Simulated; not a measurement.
Scan of the plane-wave cutoff (density cutoff scaled with it).
- system: ZnCu (Pm-3m, 2 atoms in the cell)
- method: unnamed code, DFT, PBE, PAW with the program's default frozen-core files, scalar-relativistic; 14×14×14 k-mesh, Fermi–Dirac smearing of 0.08 eV
ΔE is the free energy less its value at the largest setting, 500 eV.
Dashed lines or grey bands mark the tolerance: 1 meV/atom and 0.1 GPa.
The pressure holds the program's Pulay correction for the finite basis; without it, low cutoffs would be much further off.
Values: 200 eV, 250 eV, 300 eV, 350 eV and 500 eV.

How do the results converge (to 1 meV/atom and 0.1 GPa)?

The free energy at the last setting but one, 350 eV, is still more than 1 meV/atom from the largest setting's value, so the scan doesn't show it converged. It is off by 11000 meV/atom at 200 eV, 200 meV/atom at 300 eV and 13 meV/atom at 350 eV (always above it). The pressure is within 0.1 GPa of the largest setting's value from 350 eV on. It is 4.5 GPa at 200 eV, 2.5 GPa at 250 eV, 4.7 GPa at 300 eV and 2.2 GPa at 500 eV. The smaller bases give higher energies, which fall towards the limit as the basis grows.

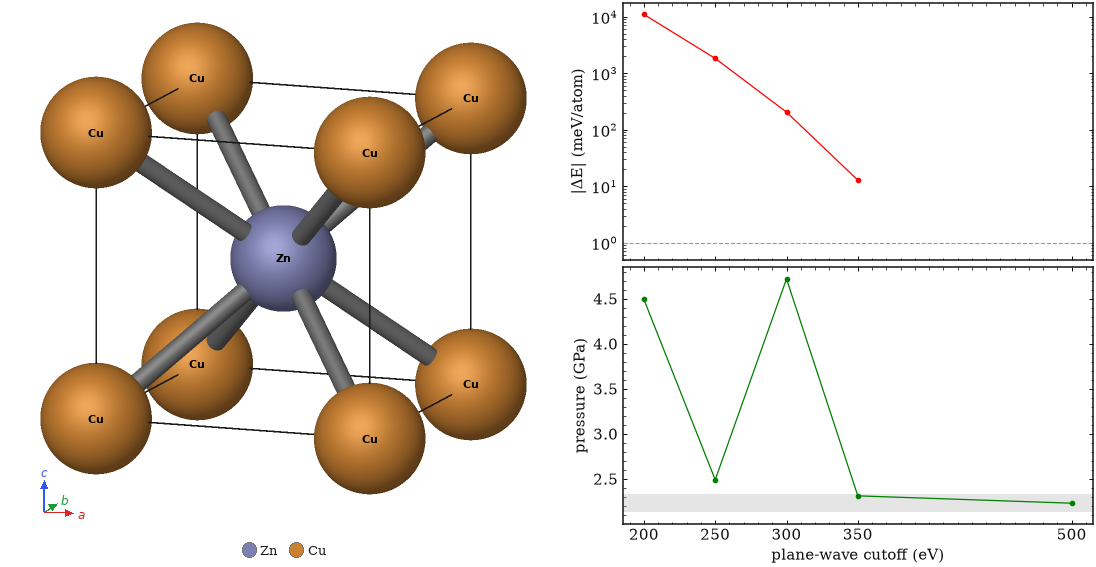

Beside the plot: the structure in its conventional cell.

Time and hardware: 5 timed runs behind this (inputs of 2 atoms) needed 5.3 to 8.8 s of wall time each (median 6.4 s), on one thread (processor not recorded). The program was a development build.
